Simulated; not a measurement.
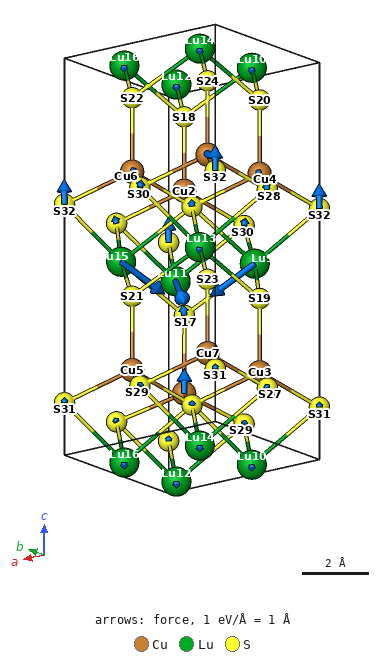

Starting geometry of a defect cell of composition LuCuS₂ (cell charge +1) with the computed forces as blue arrows. The picture is a ball-and-stick view of the cell of the calculation, seen from a free direction.

All numbers below come from DFT PBE+U, scalar-relativistic, plane waves, PAW.

Input
```yaml
crystal:
  lattice:
    - [3.9145000137, -6.7801129217, 0.0]
    - [3.9145000239, 6.7801129158, 0.0]
    - [0.0, 0.0, 12.287803223]
  atoms:
    - { symbol: Cu, position: [0.6670291525, 0.3337227647, 0.1915885275] }
    - { symbol: Cu, position: [0.6666666667, 0.3333333333, 0.7020612634] }
    - { symbol: Cu, position: [0.1666666667, 0.3333333333, 0.2020612634] }
    - { symbol: Cu, position: [0.1666666667, 0.3333333333, 0.7020612634] }
    - { symbol: Cu, position: [0.6666666667, 0.8333333333, 0.2020612634] }
    - { symbol: Cu, position: [0.6666666667, 0.8333333333, 0.7020612634] }
    - { symbol: Cu, position: [0.1666666667, 0.8333333333, 0.2020612634] }
    - { symbol: Cu, position: [0.1666666667, 0.8333333333, 0.7020612634] }
    - { symbol: Lu, position: [0.3188326213, 0.1595994759, 0.5053805091] }
    - { symbol: Lu, position: [0.3333333333, 0.1666666667, 0.999402828] }
    - { symbol: Lu, position: [0.8423840689, 0.1607620914, 0.5053029421] }
    - { symbol: Lu, position: [0.8333333333, 0.1666666667, 0.999402828] }
    - { symbol: Lu, position: [0.3333333333, 0.6666666667, 0.499402828] }
    - { symbol: Lu, position: [0.3333333333, 0.6666666667, 0.999402828] }
    - { symbol: Lu, position: [0.8429952383, 0.6838613659, 0.5043202417] }
    - { symbol: Lu, position: [0.8333333333, 0.6666666667, 0.999402828] }
    - { symbol: S, position: [0.6667147436, 0.3307589639, 0.3880316655], spin: 1.0 }
    - { symbol: S, position: [0.6666666667, 0.3333333333, 0.8879748859] }
    - { symbol: S, position: [0.1666666667, 0.3333333333, 0.3879748859] }
    - { symbol: S, position: [0.1666666667, 0.3333333333, 0.8879748859] }
    - { symbol: S, position: [0.6666666667, 0.8333333333, 0.3879748859] }
    - { symbol: S, position: [0.6666666667, 0.8333333333, 0.8879748859] }
    - { symbol: S, position: [0.1666666667, 0.8333333333, 0.3879748859] }
    - { symbol: S, position: [0.1666666667, 0.8333333333, 0.8879748859] }
    - { symbol: S, position: [0.5, 0.5, 0.1320610227] }
    - { symbol: S, position: [0.5, 0.5, 0.6320610227] }
    - { symbol: S, position: [0.0, 0.5, 0.1320610227] }
    - { symbol: S, position: [0.0, 0.5, 0.6320610227] }
    - { symbol: S, position: [0.5, 0.0, 0.1320610227] }
    - { symbol: S, position: [0.5, 0.0, 0.6320610227] }
    - { symbol: S, position: [0.0, 0.0, 0.1320610227] }
    - { symbol: S, position: [0.0, 0.0, 0.6320610227] }
  host:
    lattice:
      - [3.9145000188, -2.9e-09, 0.0]
      - [-1.9572500068, 3.3900564609, 0.0]
      - [0.0, 0.0, 6.1439016115]
    atoms:
      - { symbol: Cu, position: [0.6666666667, 0.3333333333, 0.4041225268] }
      - { symbol: Lu, position: [0.3333333333, 0.6666666667, -0.001194344] }
      - { symbol: S, position: [0.6666666667, 0.3333333333, 0.7759497719] }
      - { symbol: S, position: [0.0, 0.0, 0.2641220454] }
total_charge: 1
basis:
  ecutwfc: 420
  xc_grid: 2
kpoints:
  mp_grid: { grid: [2, 2, 2], shift: [0.0, 0.0, 0.0] }
hamiltonian:
  xc: pbe
  hubbard:
    sites: [{ species: Cu, l: d, u_eff: 2.5 }, { species: S, l: p, u_eff: 5.0 }]
scf:
  occupations: { method: gaussian, width: 0.02 }
  lower_state_search: "off"
output:
  forces: true
  stress: false
  eigenvalues: true
  populations: true
  charged_corrections:
    defect_position: [0.66666667, 0.33333333, 0.38797489]
    epsilon: [[20.1142, 0.0, 0.0], [0.0, 20.1142, 0.0], [0.0, 0.0, 10.9667]]
magnetization:
  spin_polarized: true
relax:
  adjacent_minimum: "off"
  f_tol: 0.03
  max_steps: 40
```

Command:
```bash
dft run input.yaml --threads 8 --pin off --max-ram 14336MiB --backend cpu --events-out ev --progress --plain --runs-dir out
```

**What follows when this structure is relaxed?**

It isn't relaxed: the largest force vector, on Lu15, is 1.84 eV/Å. The atoms end up moving mostly along the starting forces (cosine between the two patterns 0.93). The energy falls by 0.436 eV per cell of the calculation in 8 geometry steps. Largest force component: 1.5 eV/Å at the start, 0.00051 eV/Å at the end. The largest move is that of Lu15, 0.14 Å roughly along [−2 −3 −1]. By element the largest moves are Lu 0.14 Å, Cu 0.13 Å, S 0.02 Å. The lattice vectors keep their values. Some distances before and after: Lu15–S17 2.788 → 2.637 Å, Lu15–S32 2.657 → 2.803 Å, Lu11–S32 2.662 → 2.806 Å, Cu1–S17 2.414 → 2.282 Å. Among the angles between lasting bonds that change: Lu11–S28–Lu15 94.5° → 88.5°, Lu9–S30–Lu11 94.3° → 88.5°, Lu11–S21–Lu15 90.0° → 95.8°. The program noted that the starting moments weren't kept. The run may lie on a higher electronic state than the lowest, so the end point isn't shown to be the ground-state structure. The run took 4.5 min on 8 threads of Intel(R) Xeon(R) 6975P-C (Granite Rapids), on a shared host, peak memory 7 GiB.

Limits of the set-up: the k-point mesh may be coarse for a cell with partly filled bands; the periodic images lie only 7.8 Å apart, so the values are limited by the cell's size; the cell is charged, on a uniform background, and energies carry no finite-size correction.
